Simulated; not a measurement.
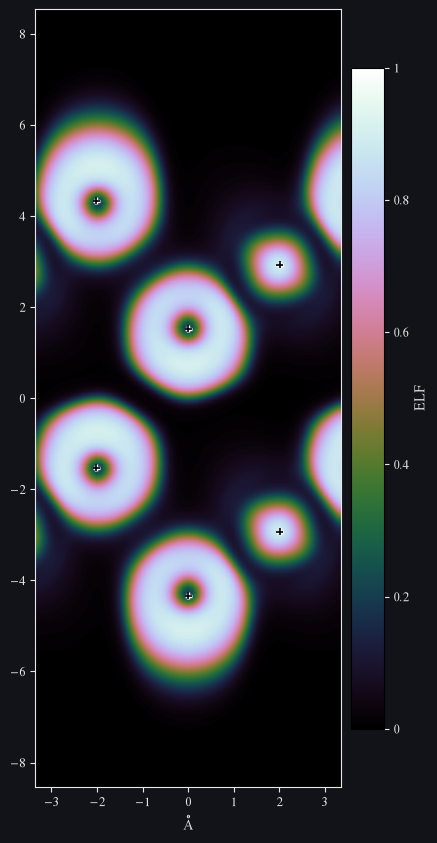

The electron localisation function on a plane through atoms (crosses mark nuclei in the plane).

The calculation used an electronic-structure code, DFT PBE+D3(BJ), scalar-relativistic, plane waves, PAW.

Candidates:
A. FeCl2 (slab), a = 3.48 Å, b = 3.48 Å, c = 23.67 Å, α = 90.00°, β = 90.00°, γ = 120.00°. The program warned that a starting moment wasn't kept; spin-polarised.
B. Ti2NCl2 (slab), a = 3.07 Å, b = 3.07 Å, c = 35.77 Å, α = 90.00°, β = 90.00°, γ = 120.00°. Changed on purpose from its base cell (biaxial strain -0.040, atoms relaxed); computed without spin polarisation.
C. PbO (slab), a = 3.79 Å, b = 3.54 Å, c = 30.00 Å, α = 90.00°, β = 90.00°, γ = 90.00°. Changed on purpose from its base cell (strain along x +0.050, atoms relaxed).

Q: Which system is this?

A: Candidate A: FeCl2 on the (110) plane of the calculation cell, a cut from vacuum to vacuum, which holds Cl and Fe. Fe–Cl (2.46 Å): the ELF peaks at about 0.85 in the valence shell of Cl, 0.8 Å from its nucleus, and is about 0.35 at the midpoint.

Run times: 3 timed runs behind this (PBE+D3(BJ) relaxation; inputs of 4 to 6 atoms) took 28 s to 1.9 min of wall time each, on 1 to 2 threads (processor not recorded). Launch command of the longest: `dft run input.yaml --threads 1 --pin off --max-ram 3072MiB --backend cpu --events-out ev --progress --plain --runs-dir out`. The program was a development build.
